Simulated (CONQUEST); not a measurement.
## Single-point calculation at one volume of an equation of state of SnO₂

The run: single-point calculation at one volume of an equation of state of SnO₂ (6 atoms in the cell). Method and program: Kohn-Sham DFT of a periodic cell, PBE, PseudoDojo NC PBE, no spin polarisation (CONQUEST 1.3).

The structure derives from an entry of the Crystallography Open Database. It belongs to a series of runs on one base structure; here: volume scaled by 0.94.

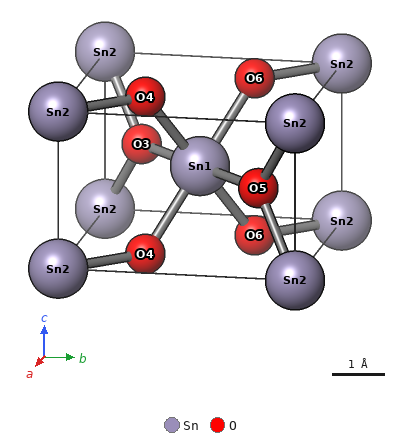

**Figure 1.** The structure as given in the input (ball-and-stick view of the cell of the calculation, set on other vectors, seen slightly off an axis; atoms are numbered from 1 in the order of the input). Near neighbours in the crystal (not all of them lie inside the picture): Sn has 6 O at 2.01 to 2.02 Å; O has 3 Sn at 2.01 to 2.02 Å.

Results in brief

| quantity | value |
| --- | --- |
| outcome | converged |
| space group (tolerance 0.01 Å) | P4₂/mnm (136) |
| electrons treated | 52 |
| free energy | −6086.6412 eV |
| Fermi energy | −6.197 eV |
| gap on the k-point mesh | 1.78 eV |
| pressure | 35.47 GPa |
| largest force (length of the vector) | 0.556 eV/Å |
| hardware | 1 thread of AMD EPYC (Zen 5), 16 GiB of memory available, shared host |
| wall time | 81 s |
| peak memory | 1.1 GiB |

The cell is under a pressure of 35 GPa at this level, so it is not at its volume of zero pressure.

Input
```
IO.Title SnO2
IO.Coordinates coords.dat
IO.FractionalAtomicCoords T
IO.Iprint 2
IO.Iprint_init 1
General.NumberOfSpecies 2
General.PseudopotentialType hamann
AtomMove.TypeOfRun static
AtomMove.FullStress T
Grid.PointsAlongX 36
Grid.PointsAlongY 60
Grid.PointsAlongZ 60
DM.SolutionMethod diagon
Diag.MPMesh T
Diag.GammaCentred T
Diag.MPMeshX 8
Diag.MPMeshY 6
Diag.MPMeshZ 6
Diag.kT 0.00183747
minE.SCTolerance 1e-6
SC.MaxIters 100
IO.AtomChargeOutput T
%block ChemicalSpeciesLabel
1 118.710 Sn
2 16.000 O
%endblock
```

Launched with:
```bash
Conquest
```

Output
```
Simulation cell dimensions:     5.8987 a0 x     8.7707 a0 x     8.7707 a0

      Atomic coordinates (a0)
         Atom         X         Y         Z  Species
            1    2.9493    4.3854    4.3854        1
            2    0.0000    0.0000    0.0000        1
            3    2.9493    1.6919    1.6919        2
            4    0.0000    6.0773    2.6935        2
            5    2.9493    7.0789    7.0789        2
            6    0.0000    2.6935    6.0773        2

         Monkhorst-Pack mesh:   8 x   6 x   6 gamma-centred
        This calculation includes non-local pseudopotentials,
         with a maximum core radius of      7.58370955

    Job title: SnO2
    Job to be run: static calculation

    Ground state search:
      Support functions represented with PAO basis
      1:1 PAO to SF mapping
      Non-spin-polarised electrons
      Solving for the K matrix using diagonalisation
      Using Fermi-Dirac smearing

    Integration grid size:     36 x   60 x   60

    Integration grid spacing:  0.164 a0 x 0.146 a0 x 0.146 a0

    Number of species:  2
    --------------------------------------------------------
    |   #  mass (au)  Charge (e)  SF Rad (a0)  NSF  Label  |
    --------------------------------------------------------
    |   1    118.710      14.000        7.865   18  Sn     |
    |   2     16.000       6.000        5.079   13  O      |
    --------------------------------------------------------
          SCF tolerance:                 0.00000100
          SCF iterations:               100

    The functional used will be GGA PBE96

           radial cut-off to be used is taken to be max PAO cut-off radius for this species:    7.583710

           greatest ang. mom. for making density from PAOs:  2

           radial cut-off to be used is taken to be max PAO cut-off radius for this species:    4.914330

           greatest ang. mom. for making density from PAOs:  2
    Minimum blocs/proc is     2025. Maximum blocs/proc is     2025
    set_atom_dens: In set_atomic_density, electrons :      52.000000000000
 matrix_size & matrix_size_padH =           88          88

    Screened ion int: energy:    -169.700879694026 Ha

    new_SC_potl: Starting.  Tolerance:  0.10000E-05

    PulayMixSC: Starting Pulay mixing, A_up =  0.500 A_dn =  0.500
    PulayMixSC: Spin non-polarised calculation.
          Harris-Foulkes Energy            :      -223.901418225616311 Ha
          (TS=0 as O(N) or entropic contribution is negligible)
          DFT Total Energy                 :      -223.346747769792671 Ha
          Total number of electrons        :        52.000000000000938
    PulayMixSC: Pulay iteration     1 residual:              0.72662E-02
          Harris-Foulkes Energy            :      -223.703264697165878 Ha
          (TS=0 as O(N) or entropic contribution is negligible)
          DFT Total Energy                 :      -223.643671791231270 Ha
          Total number of electrons        :        52.000013687756471
    PulayMixSC: Pulay iteration     2 residual:              0.33870E-02
          Harris-Foulkes Energy            :      -223.680727567001355 Ha
          (TS=0 as O(N) or entropic contribution is negligible)
          DFT Total Energy                 :      -223.679705237724278 Ha
          Total number of electrons        :        52.000018930959328
    PulayMixSC: Pulay iteration     3 residual:              0.98955E-03
          Harris-Foulkes Energy            :      -223.679975377274531 Ha
          (TS=0 as O(N) or entropic contribution is negligible)
          DFT Total Energy                 :      -223.679922352969811 Ha
          Total number of electrons        :        52.000028464528732
    PulayMixSC: Pulay iteration     4 residual:              0.59085E-04
          Harris-Foulkes Energy            :      -223.679939388431706 Ha
          (TS=0 as O(N) or entropic contribution is negligible)
          DFT Total Energy                 :      -223.679937415416788 Ha
          Total number of electrons        :        52.000027950713154
    PulayMixSC: Pulay iteration     5 residual:              0.20472E-04
          Harris-Foulkes Energy            :      -223.679939242625323 Ha
          (TS=0 as O(N) or entropic contribution is negligible)
          DFT Total Energy                 :      -223.679938798060874 Ha
          Total number of electrons        :        52.000028171789062
    PulayMixSC: Pulay iteration     6 residual:              0.73890E-05
          Harris-Foulkes Energy            :      -223.679939022190780 Ha
          (TS=0 as O(N) or entropic contribution is negligible)
          DFT Total Energy                 :      -223.679939022487304 Ha
          Total number of electrons        :        52.000028116972523
    PulayMixSC: Pulay iteration     7 residual:              0.46085E-06
    PulayMixSC: Reached SCF tolerance of  0.46085E-06 after      7 iterations
      | Number of electrons      =        52.000028
      |* band energy as 2Tr[K.H] =       -36.503288262088233 Ha
      |  screened ion-ion energy =      -169.700879694026440 Ha
      |  Ha correction           =        -0.638033125639988 Ha
      |  XC correction           =       -16.837725124892820 Ha
      |* Harris-Foulkes energy   =      -223.679939022190780 Ha
      |* DFT total energy        =      -223.679939022487304 Ha
      |  estimated accuracy      =         0.000000000296524 Ha

    force: Forces on atoms (Ha/a0)
    force:  Atom   X              Y              Z
    force:     1  -0.0000000000  -0.0000000000  -0.0000000000
    force:     2   0.0000000000   0.0000000000  -0.0000000000
    force:     3  -0.0000000000   0.0076415006   0.0076415006
    force:     4   0.0000000000   0.0076415006  -0.0076415006
    force:     5   0.0000000000  -0.0076415006  -0.0076415006
    force:     6   0.0000000000  -0.0076415006   0.0076415006

    force: Maximum force :        0.00764150(Ha/a0) on atom         3 in z direction
    force: Force Residual:        0.00882364 Ha/a0
    force: Total stress:        -43.87912951     0.00000000     0.00000000 GPa
                             0.00000000   -31.26665596    -0.00000000
                             0.00000000    -0.00000000   -31.26665596
    force: Average pressure:     35.47081381 GPa

    force: Finished force
    get_E_and_F: Change in energy during last step of electronic optimisation:  0.22043E-06

    BIBLIOGRAPHY: Please consider citing the following references in the conquest.bib file

    CONQUEST:         Bowler2002pt, Miyazaki2004, Nakata2020
    Basis:            Bowler2019
    DM:               Bowler:2006xr
    Pseudopotentials: Hamann2013, Bowler2019
    XC functional:    Perdew1996
```

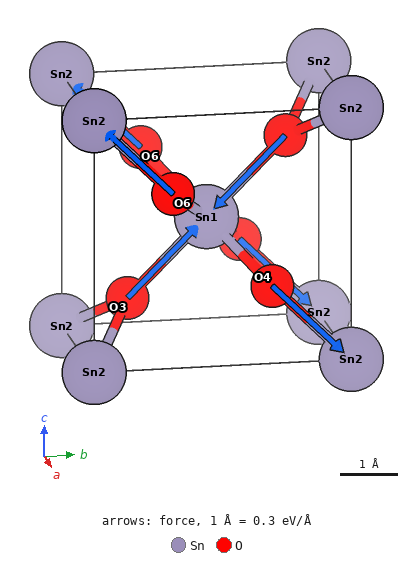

**Figure 2.** Forces on the atoms as blue arrows (ball-and-stick view of the cell of the calculation, seen slightly off an axis; atoms are numbered from 1 in the order of the input). The largest act on all 4 O atoms (0.56 eV/Å). The geometry is not a stationary point of this energy.

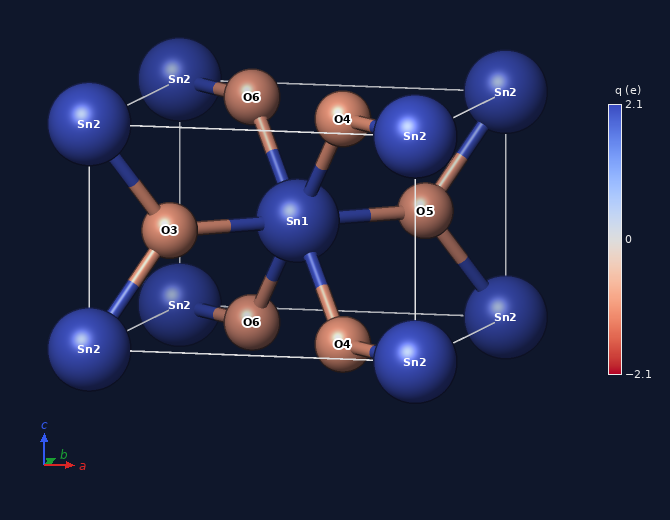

**Figure 3.** Mulliken charges, as the colour of each atom (ball-and-stick view of the cell of the calculation, set on other vectors, seen slightly off an axis; atoms are numbered from 1 in the order of the input). By element: Sn +2.04 and O −1.02 e.
